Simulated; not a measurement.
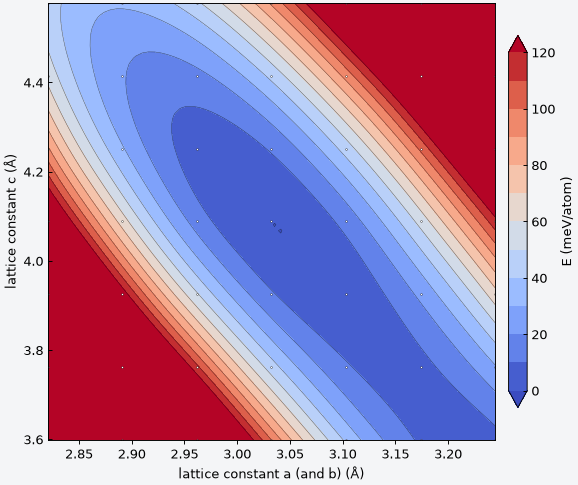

Energy landscape of ZrTi (P4/mmm, No. 123; 2 atoms in the cell). The energy is mapped over the lattice constants a and c of the conventional cell. Coordinates scanned: (1) lattice constant a (and b); (2) lattice constant c. Nothing is relaxed (symmetry fixes all fractional coordinates). Grid: 7 × 7 points. Energies: meV/atom, counted from the lowest grid point. Computed with an electronic-structure code, DFT LDA, scalar-relativistic, plane waves, PAW. Settings: cutoff 520 eV, k-mesh 14×14×12 in the order of the run's cell vectors, gaussian smearing 0.15 eV, no spin polarisation.

In the figure: filled contours, dots at the grid points, one colour for all values above the top of the scale. Between grid points the surface is interpolated. 

Q: What does the map say about the system?

A: The lowest grid point is at lattice constant a (and b) = 3.032 Å, lattice constant c = 4.088 Å. The energy also falls towards the edge at lattice constant a (and b) = 3.245 Å, lattice constant c = 3.598 Å (7 meV/atom above the lowest), where a further well may lie outside the range. The highest grid point, lattice constant a (and b) = 2.820 Å, lattice constant c = 3.598 Å, lies 525 meV/atom above the lowest.

Grid values (meV/atom):

```
lattice constant c ↓, lattice constant a (and b) →  2.820  2.891  2.962  3.032  3.103  3.174  3.245
                                             4.579     45     32     49     92    159    247    352
                                             4.415     57     21     18     43     94    167    260
                                             4.252     92     31      6     11     45    102    181
                                             4.088    153     66     16      0     14     54    116
                                             3.925    244    127     51     11      3     22     66
                                             3.761    369    219    113     45     12      7     29
                                             3.598    525    339    199    100     39      9      7
```

The input of one point:

```yaml
crystal:
  lattice:
    - [3.0323579321, 0.0, 0.0]
    - [0.0, 3.0323579321, 0.0]
    - [0.0, 0.0, 4.0882417392]
  atoms:
    - { symbol: Zr, position: [0.5, 0.5, 0.5] }
    - { symbol: Ti, position: [0.0, 0.0, 0.0] }
basis:
  ecutwfc: 520.0
kpoints:
  mp_grid: { grid: [14, 14, 12] }
hamiltonian:
  xc: lda
  pseudopotentials: { kind: paw }
scf:
  occupations: { method: gaussian, width: 0.15 }
output:
  forces: true
  stress: true
  eigenvalues: true
  write_density: true
  write_potential: true
  elf: true
  volumetric_format: npy
```

Time for the 49 points that were run: 17 min on 1 thread of Arm Neoverse N1, with other jobs on the host.
